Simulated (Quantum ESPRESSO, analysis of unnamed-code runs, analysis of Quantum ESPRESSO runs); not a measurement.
## Local vibrational mode of the Na-H pair in ZnO (PBE) (Quantum ESPRESSO)

How near does this set-up come to the measured local vibrational mode? Subject: Na-H pair in ZnO. Set-up: PBE, GBRV 1.5 PBE, 72-site cell, PBE lattice, k: the zone centre alone. The model is a cell of 72 host atoms with Na put on another atom's site and H put in between. The frequencies come from force constants among the defect atom and its neighbours, with the masses of the isotopes named. A local or semilocal functional is the cheapest first rung.

What was measured. O-H stretch, 1H: 3304 cm⁻¹ at 9 K, by FTIR absorption (“Critical increase in Na-doping facilitates acceptor band movements that yields ~180 meV shallow hole conduction in ZnO bulk crystals”, 2017, pmc:5341155).

Method: Quantum ESPRESSO plane-wave DFT, PBE, GBRV 1.5 PBE potentials; relaxation of all atoms of a defect supercell, in Quantum ESPRESSO 7.5.

## 1. Starting point

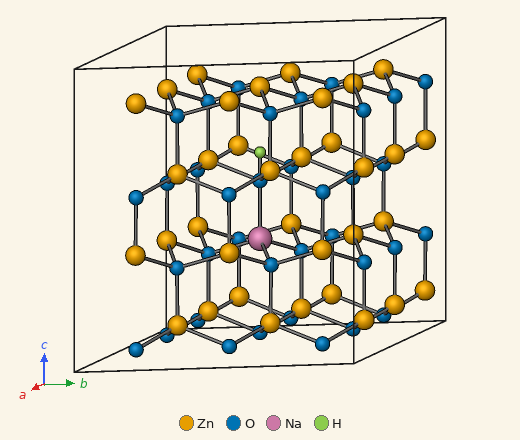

Start, viewed slightly off an axis; zinc orange, oxygen blue, sodium pink, hydrogen green.

The cell holds 73 atoms: 35 Zn, 36 O, 1 Na and 1 H. Its edges and angles: a = 9.842 Å, b = 9.842 Å, c = 10.593 Å, α = 90.0°, β = 90.0°, γ = 120.0°. It derives from ZnO (space group P6_3mc). Nearest the centre at fractional (0.556, 0.444, 0.642): O39 at 0.51 Å, H73 at 1.49 Å, Na38 at 1.53 Å, Zn29 at 2.20 Å, Zn37 at 2.21 Å, Zn61 at 2.22 Å, O36 at 2.86 Å, O28 at 2.86 Å.

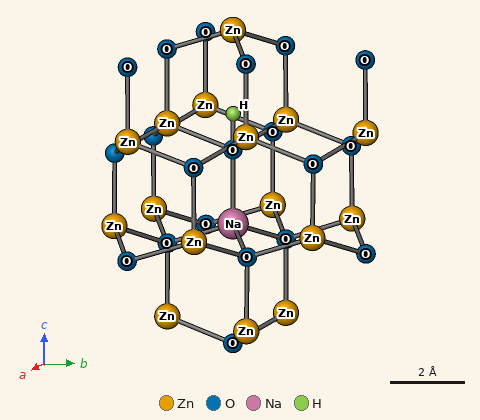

The atoms within 5 Å of the centre.

The host's primitive cell comes from a first run (Quantum ESPRESSO plane-wave DFT, PBE, GBRV 1.5 PBE potentials; relaxation of cell and atoms of a defect-free cell): vectors of 3.281, 3.281 and 5.297 Å. That is 12.34 Å³ an atom, 3.7 % over the diffraction cell's volume. The supercell is built on it.

## 2. Relaxation, charge 0

Every later number rests on the structure around the defect, so the atoms are relaxed at the host's lattice first.

pw.in reads:

```
&CONTROL
  calculation = 'relax'
  prefix = 'pwscf'
  outdir = './tmp'
  pseudo_dir = './pseudo'
  tprnfor = .true.
  disk_io = 'low'
  nstep = 70
  forc_conv_thr = 0.00039
  etot_conv_thr = 0.0001
/
&SYSTEM
  ibrav = 0
  nat = 73
  ntyp = 4
  ecutwfc = 45
  ecutrho = 360
  nbnd = 467
  occupations = 'smearing'
  smearing = 'fd'
  degauss = 0.00073499
  nosym = .true.
/
&ELECTRONS
  conv_thr = 7d-08
  electron_maxstep = 100
  mixing_beta = 0.5
/
&IONS
  ion_dynamics = 'bfgs'
/
ATOMIC_SPECIES
Zn    65.3800 zn_pbe_v1.uspp.F.UPF
O     15.9990 o_pbe_v1.2.uspp.F.UPF
Na    22.9898 na_pbe_v1.5.uspp.F.UPF
H      1.0080 h_pbe_v1.4.uspp.F.UPF
CELL_PARAMETERS angstrom
   9.8424224608    0.0000000000    0.0000000000
  -4.9212112304    8.5237879669    0.0000000000
   0.0000000000    0.0000000000   10.5930620368
ATOMIC_POSITIONS crystal
Zn     0.1098942187    0.2233338675    0.2502156805
Zn     0.2229757421    0.1109341717    0.0017009207
O      0.2218618283    0.1126337716    0.1905050353
O      0.1088964995    0.2217716752    0.4393870727
Zn     0.1113325304    0.2206233545    0.7489836327
Zn     0.2222035362    0.1130744754    0.4995359299
O      0.2216615194    0.1109039742    0.6876844244
O      0.1124916696    0.2214533146    0.9388147499
Zn     0.1096280058    0.5541907998    0.2486449414
Zn     0.2212775855    0.4430733835   -0.0015246213
O      0.2244899301    0.4451779254    0.1892056267
O      0.1113406480    0.5571561413    0.4407911182
Zn     0.1096487475    0.5536604188    0.7489833074
Zn     0.2238601497    0.4466790824    0.4996763622
O      0.2216050285    0.4460250555    0.6890298700
O      0.1125236152    0.5553977859    0.9407925564
Zn     0.1108032099    0.8876977158    0.2515930358
Zn     0.2228514006    0.7761481721   -0.0002240171
O      0.2202663344    0.7762019340    0.1886338096
O      0.1103749240    0.8895889094    0.4380235623
Zn     0.1120041280    0.8905922132    0.7486905688
Zn     0.2220639108    0.7763866898    0.4985523532
O      0.2210379649    0.7762932312    0.6881132606
O      0.1090275129    0.8884678857    0.9401653504
Zn     0.4433491524    0.2231916639    0.2490935375
Zn     0.5562494262    0.1132757551    0.0006213778
O      0.5536439397    0.1111391226    0.1889139868
O      0.4454992597    0.2242885817    0.4386222648
Zn     0.4438695873    0.2230311853    0.7484676746
Zn     0.5549896879    0.1116955745    0.5016340481
O      0.5560276502    0.1129474411    0.6906162703
O      0.4457871705    0.2231658806    0.9410440046
Zn     0.4431699034    0.5556060822    0.2485378323
Zn     0.5533216287    0.4431218604   -0.0005564443
O      0.5575966578    0.4447305101    0.1888828550
O      0.4467527915    0.5569892045    0.4397336910
Zn     0.4436820942    0.5562006199    0.7484788216
Na     0.5548700383    0.4442267603    0.4981866016
O      0.5575317864    0.4446606146    0.6902386497
O      0.4421724277    0.5539191229    0.9394379890
Zn     0.4429092625    0.8887784250    0.2512792126
Zn     0.5532197041    0.7766848218    0.0001529689
O      0.5538407495    0.7763069714    0.1906722954
O      0.4433793530    0.8899723122    0.4402752850
Zn     0.4434523686    0.8888401377    0.7483287860
Zn     0.5558094792    0.7784794805    0.5017878797
O      0.5550288421    0.7756888374    0.6902291366
O      0.4423625054    0.8887845886    0.9394884540
Zn     0.7800409152    0.2238595818    0.2501545531
Zn     0.8866123641    0.1102293497    0.0003787311
O      0.8910468510    0.1120589321    0.1887852949
O      0.7760416357    0.2200636979    0.4390976633
Zn     0.7777240218    0.2226463133    0.7481480729
Zn     0.8881945884    0.1088765672    0.4995675007
O      0.8867004350    0.1105424082    0.6899911031
O      0.7762276149    0.2213011596    0.9409272954
Zn     0.7781786386    0.5548422060    0.2483332892
Zn     0.8907495266    0.4449715870   -0.0010990502
O      0.8910812534    0.4451103325    0.1900575572
O      0.7787996295    0.5578209415    0.4399973527
Zn     0.7780938896    0.5538386157    0.7506703641
Zn     0.8889269967    0.4448129814    0.4981288684
O      0.8897150586    0.4435412566    0.6907920249
O      0.7786316847    0.5540913942    0.9395879466
Zn     0.7779093806    0.8906375560    0.2489356340
Zn     0.8911543928    0.7784975158    0.0002954762
O      0.8869842418    0.7769751559    0.1884226563
O      0.7764097710    0.8895979636    0.4386933424
Zn     0.7779522828    0.8890258900    0.7518707420
Zn     0.8875628763    0.7759640597    0.4988557848
O      0.8906108998    0.7798047063    0.6902028816
O      0.7757270559    0.8873000316    0.9402698854
H      0.5571774641    0.4453012982    0.7832404974
K_POINTS gamma
```

Command:

```bash
$ OMP_NUM_THREADS=1 mpirun -n 4 pw.x -in pw.in > pw.out
```

The program printed:

```text
This program is part of the open-source Quantum ESPRESSO suite
     for quantum simulation of materials; please cite
         "P. Giannozzi et al., J. Phys.:Condens. Matter 21 395502 (2009);
         "P. Giannozzi et al., J. Phys.:Condens. Matter 29 465901 (2017);
         "P. Giannozzi et al., J. Chem. Phys. 152 154105 (2020);
          URL
     in publications or presentations arising from this work. More details at

     gamma-point specific algorithms are used

     Subspace diagonalization in iterative solution of the eigenvalue problem:
     one sub-group per band group will be used
     scalapack distributed-memory algorithm (size of sub-group:  2*  2 procs)

     --------------------
     sticks:   dense  smooth     PW     G-vecs:    dense   smooth      PW
     Min        2148    1066    266               172976    61166    7634
     Max        2149    1068    268               172980    61180    7644
     Sum        8593    4267   1069               691909   244687   30559

     Using Slab Decomposition

     bravais-lattice index     =            0
     lattice parameter (alat)  =      18.5995  a.u.
     unit-cell volume          =    5997.2583 (a.u.)^3
     number of atoms/cell      =           73
     number of atomic types    =            4
     number of electrons       =       926.00
     number of Kohn-Sham states=          467
     kinetic-energy cutoff     =      45.0000  Ry
     charge density cutoff     =     360.0000  Ry
     scf convergence threshold =      7.0E-08
     mixing beta               =       0.5000
     number of iterations used =            8  plain     mixing
     energy convergence thresh.=      1.0E-04
     force convergence thresh. =      3.9E-04
     Exchange-correlation=  SLA  PW   PBX  PBC
                           (   1   4   3   4   0   0   0)
     nstep                     =           70

     celldm(1)=  18.599483  celldm(2)=   0.000000  celldm(3)=   0.000000
     celldm(4)=   0.000000  celldm(5)=   0.000000  celldm(6)=   0.000000

     crystal axes: (cart. coord. in units of alat)
               a(1) = (   1.000000   0.000000   0.000000 )
               a(2) = (  -0.500000   0.866025   0.000000 )
               a(3) = (   0.000000   0.000000   1.076266 )

     reciprocal axes: (cart. coord. in units 2 pi/alat)
               b(1) = (  1.000000  0.577350 -0.000000 )
               b(2) = (  0.000000  1.154701  0.000000 )
               b(3) = (  0.000000 -0.000000  0.929139 )

     PseudoPot. # 1 for Zn read from file:
     zn_pbe_v1.uspp.F.UPF
     Pseudo is Ultrasoft, Zval = 20.0
     Generated by new atomic code, or converted to UPF format
     Using radial grid of  943 points,  6 beta functions with:
                l(1) =   0
                l(2) =   0
                l(3) =   1
                l(4) =   1
                l(5) =   2
                l(6) =   2
     Q(r) pseudized with  8 coefficients,  rinner =    1.100   1.100   1.100
                                                       1.100   1.100

     PseudoPot. # 2 for O  read from file:
     o_pbe_v1.2.uspp.F.UPF
     Pseudo is Ultrasoft + core correction, Zval =  6.0
     Generated by new atomic code, or converted to UPF format
     Using radial grid of  737 points,  5 beta functions with:
                l(1) =   0
                l(2) =   0
                l(3) =   1
                l(4) =   1
                l(5) =   2
     Q(r) pseudized with  8 coefficients,  rinner =    0.900   0.900   0.900
                                                       0.900   0.900

     PseudoPot. # 3 for Na read from file:
     na_pbe_v1.5.uspp.F.UPF
     Pseudo is Ultrasoft, Zval =  9.0
     Generated by new atomic code, or converted to UPF format
     Using radial grid of  819 points,  5 beta functions with:
                l(1) =   0
                l(2) =   0
                l(3) =   1
                l(4) =   1
                l(5) =   2
     Q(r) pseudized with  8 coefficients,  rinner =    1.250   1.250   1.250
                                                       1.250   1.250

     PseudoPot. # 4 for H  read from file:
     h_pbe_v1.4.uspp.F.UPF
     Pseudo is Ultrasoft, Zval =  1.0
     Generated by new atomic code, or converted to UPF format
     Using radial grid of  615 points,  2 beta functions with:
                l(1) =   0
                l(2) =   0
     Q(r) pseudized with  8 coefficients,  rinner =    0.700

     atomic species   valence    mass     pseudopotential
     Zn               20.00    65.38000     Zn( 1.00)
     O                 6.00    15.99900     O ( 1.00)
     Na                9.00    22.98980     Na( 1.00)
     H                 1.00     1.00800     H ( 1.00)

     No symmetry found

   Cartesian axes

     site n.     atom                  positions (alat units)
         1        Zn     tau(   1) = (  -0.0017727   0.1934128   0.2692986  )
         2        Zn     tau(   2) = (   0.1675087   0.0960718   0.0018306  )
         3        O      tau(   3) = (   0.1655449   0.0975437   0.2050340  )
         4        O      tau(   4) = (  -0.0019893   0.1920599   0.4728973  )
         5        Zn     tau(   5) = (   0.0010209   0.1910654   0.8061054  )
         6        Zn     tau(   6) = (   0.1656663   0.0979254   0.5376334  )
         7        O      tau(   7) = (   0.1662095   0.0960457   0.7401312  )
         8        O      tau(   8) = (   0.0017650   0.1917842   1.0104141  )
         9        Zn     tau(   9) = (  -0.1674674   0.4799433   0.2676080  )
        10        Zn     tau(  10) = (  -0.0002591   0.3837128  -0.0016409  )
        11        O      tau(  11) = (   0.0019010   0.3855354   0.2036355  )
        12        O      tau(  12) = (  -0.1672374   0.4825114   0.4744084  )
        13        Zn     tau(  13) = (  -0.1671815   0.4794840   0.8061051  )
        14        Zn     tau(  14) = (   0.0005206   0.3868354   0.5377845  )
        15        O      tau(  15) = (  -0.0014075   0.3862690   0.7415792  )
        16        O      tau(  16) = (  -0.1651753   0.4809886   1.0125428  )
        17        Zn     tau(  17) = (  -0.3330456   0.7687688   0.2707810  )
        18        Zn     tau(  18) = (  -0.1652227   0.6721640  -0.0002411  )
        19        O      tau(  19) = (  -0.1678346   0.6722106   0.2030201  )
        20        O      tau(  20) = (  -0.3344195   0.7704066   0.4714298  )
        21        Zn     tau(  21) = (  -0.3332920   0.7712755   0.8057900  )
        22        Zn     tau(  22) = (  -0.1661294   0.6723706   0.5365748  )
        23        O      tau(  23) = (  -0.1671087   0.6722897   0.7405927  )
[...]
atom    6 type  1   force =     0.00016367   -0.00000050   -0.00005918
     atom    7 type  2   force =     0.00009472    0.00005553   -0.00001159
     atom    8 type  2   force =     0.00006005    0.00001881   -0.00002197
     atom    9 type  1   force =     0.00003018    0.00018033    0.00004530
     atom   10 type  1   force =    -0.00011429   -0.00006043    0.00012289
     atom   11 type  2   force =     0.00005577    0.00005041   -0.00004191
     atom   12 type  2   force =    -0.00006879   -0.00004609   -0.00005529
     atom   13 type  1   force =    -0.00004127   -0.00009774   -0.00008272
     atom   14 type  1   force =     0.00006473    0.00015364    0.00007111
     atom   15 type  2   force =     0.00006672    0.00013116    0.00000675
     atom   16 type  2   force =     0.00000387   -0.00003855    0.00005201
[...]
Total force =     0.001423     Total SCF correction =     0.000052
     Energy error            =      5.6E-06 Ry
     Gradient error          =      4.2E-04 Ry/Bohr

     number of scf cycles    =  24
     number of bfgs steps    =  23

     energy             old  =  -17415.7619846066 Ry
     energy             new  =  -17415.7619902272 Ry

     CASE: energy            _new < energy            _old

     new trust radius        =       0.0007910964 bohr
     new conv_thr            =       0.0000000007 Ry

ATOMIC_POSITIONS (crystal)
Zn               0.1109226750        0.2222163514        0.2488453618
Zn               0.2208731571        0.1106808446       -0.0001201086
O                0.2212061472        0.1109904718        0.1869224888
O                0.1097343285        0.2216381609        0.4379361025
Zn               0.1091194383        0.2212820959        0.7493690495
Zn               0.2211364023        0.1100206798        0.4955797533
O                0.2192944095        0.1102885521        0.6871360175
O                0.1105777520        0.2220154954        0.9376777539
Zn               0.1108802082        0.5555418474        0.2488925361
Zn               0.2210091747        0.4436345970       -0.0000796687
O                0.2211805550        0.4437426845        0.1869377497
O                0.1111538907        0.5558985261        0.4369432542
Zn               0.1113646305        0.5560341808        0.7479663004
Zn               0.2210857937        0.4446733784        0.4954385914
O                0.2192303243        0.4424098531        0.6870243584
O                0.1109115306        0.5555865121        0.9367214269
[...]
NEW-OLD atomic charge density approx. for the potential

     Check: negative core charge=   -0.000002

     Self-consistent Calculation

     iteration #  1     ecut=    45.00 Ry     beta= 0.50
     Davidson diagonalization with overlap
     ethr =  1.00E-06,  avg # of iterations =  3.0

     Threshold (ethr) on eigenvalues was too large:
     Diagonalizing with lowered threshold

     Davidson diagonalization with overlap
     ethr =  8.44E-11,  avg # of iterations =  5.0

     total energy              =  -17415.76199265 Ry
     estimated scf accuracy    <       0.00000089 Ry

     iteration #  2     ecut=    45.00 Ry     beta= 0.50
     Davidson diagonalization with overlap
     ethr =  9.59E-11,  avg # of iterations =  3.0

     total energy              =  -17415.76199277 Ry
     estimated scf accuracy    <       0.00000023 Ry

     iteration #  3     ecut=    45.00 Ry     beta= 0.50
     Davidson diagonalization with overlap
     ethr =  2.46E-11,  avg # of iterations =  3.0

     total energy              =  -17415.76199282 Ry
     estimated scf accuracy    <       0.00000005 Ry

     iteration #  4     ecut=    45.00 Ry     beta= 0.50
     Davidson diagonalization with overlap
     ethr =  5.61E-12,  avg # of iterations =  3.0

     total energy              =  -17415.76199283 Ry
     estimated scf accuracy    <          3.5E-09 Ry

     iteration #  5     ecut=    45.00 Ry     beta= 0.50
     Davidson diagonalization with overlap
     ethr =  3.73E-13,  avg # of iterations =  3.0

     total energy              =  -17415.76199283 Ry
     estimated scf accuracy    <          8.5E-10 Ry

     iteration #  6     ecut=    45.00 Ry     beta= 0.50
     Davidson diagonalization with overlap
     ethr =  1.00E-13,  avg # of iterations =  3.0

     End of self-consistent calculation

          k = 0.0000 0.0000 0.0000 ( 15280 PWs)   bands (ev):

  -115.7214-115.7133-115.7080-115.6397-115.3933-115.3927-115.3917-115.3183
  -115.3181-115.3180-115.3139-115.3137-115.3128-115.3117-115.3114-115.3111
  -115.2916-115.2914-115.2142-115.2139-115.2136-115.1930-115.1929-115.1926
  -115.1853-115.1551-115.0833-115.0822-115.0819-115.0340-115.0339-115.0332
  -115.0331-115.0330-115.0329 -69.9854 -69.9763 -69.9704 -69.8904 -69.8824
[...]
5.9338   6.0169   6.2144   6.2674   6.2675   6.2865   6.3354   6.3359
     6.3423   6.3616   6.3620   6.4139   6.5865   6.5869   6.6731   6.7601
     6.7607   6.8043   6.8056   6.8138   6.8145   6.8166   6.8378   6.8520
     6.8521   6.8865   6.8876   6.9246   6.9345   6.9707   6.9768   6.9770
     7.0031   7.0270   7.0274   7.0404   7.0451   7.0453   7.1183   7.1768
     7.1824   7.1827   7.3204   7.3243   7.3251   7.3840   7.3843   7.4442
     7.5176   7.5195   7.6084   7.6088   7.6092   7.6683   7.6684   7.7775
     7.7778   7.7915   7.9192   7.9193   8.1037   8.2743   8.2745   8.9623
    11.5147  11.6187  12.2623

     the Fermi energy is     8.6069 ev

!    total energy              =  -17415.76199283 Ry
     estimated scf accuracy    <          1.0E-10 Ry
     smearing contrib. (-TS)   =      -0.00000000 Ry
     internal energy E=F+TS    =  -17415.76199283 Ry

     The total energy is F=E-TS. E is the sum of the following terms:
     one-electron contribution =  -14508.94942314 Ry
     hartree contribution      =    7625.71128507 Ry
     xc contribution           =   -1758.66548530 Ry
     ewald contribution        =   -8773.85836945 Ry

     convergence has been achieved in   6 iterations

     Forces acting on atoms (cartesian axes, Ry/au):

[...]
atom   66 type  1   force =     0.00008496    0.00008961    0.00008677
     atom   67 type  2   force =    -0.00003612   -0.00009753    0.00001181
     atom   68 type  2   force =     0.00003732    0.00009823   -0.00005536
     atom   69 type  1   force =     0.00001217    0.00000375    0.00010970
     atom   70 type  1   force =     0.00003636   -0.00014699    0.00000941
     atom   71 type  2   force =     0.00005492   -0.00010105    0.00006526
     atom   72 type  2   force =    -0.00003806   -0.00007700    0.00000134
     atom   73 type  4   force =    -0.00006169   -0.00008840    0.00008241

     Total force =     0.001003     Total SCF correction =     0.000047
     Energy error            =      2.6E-06 Ry
     Gradient error          =      3.0E-04 Ry/Bohr

     bfgs converged in  25 scf cycles and  24 bfgs steps
     (criteria: energy <  1.0E-04 Ry, force <  3.9E-04 Ry/Bohr)

     End of BFGS Geometry Optimization

     Final energy             =  -17415.7619928270 Ry

     File ./tmp/pwscf.bfgs deleted, as requested
Begin final coordinates

ATOMIC_POSITIONS (crystal)
[...]
Zn               0.8887586908        0.7785440953       -0.0001696489
O                0.8888157434        0.7785803729        0.1868778291
O                0.7779794782        0.8899288968        0.4379486267
Zn               0.7782453671        0.8904120752        0.7492534786
Zn               0.8900037687        0.7788998786        0.4953864545
O                0.8897237997        0.7807550808        0.6869624889
O                0.7776089873        0.8889783420        0.9375651381
H                0.5570382833        0.4458510000        0.8176043321
End final coordinates

=------------------------------------------------------------------------------=
   JOB DONE.
=------------------------------------------------------------------------------=
```

Elapsed: 34 min, on 4 MPI ranks of Arm Neoverse V2, shared host; peak memory 2.3 GiB.

(Continued in part 2 of 2.)

[Logs are printed without paths, hosts, clocks, repeated set-up lines and the standing remarks that a program may print on its own settings, such as how far it seeks lower states.]

[Hosts, paths, dates, database ids (printed as entryN), source tags and the programs' standing remarks are cut or masked in the printed files.]

[For some hosts the program warned that the k-mesh of the response run may be too coarse for force constants and the static dielectric constant; such warnings are not shown here.]
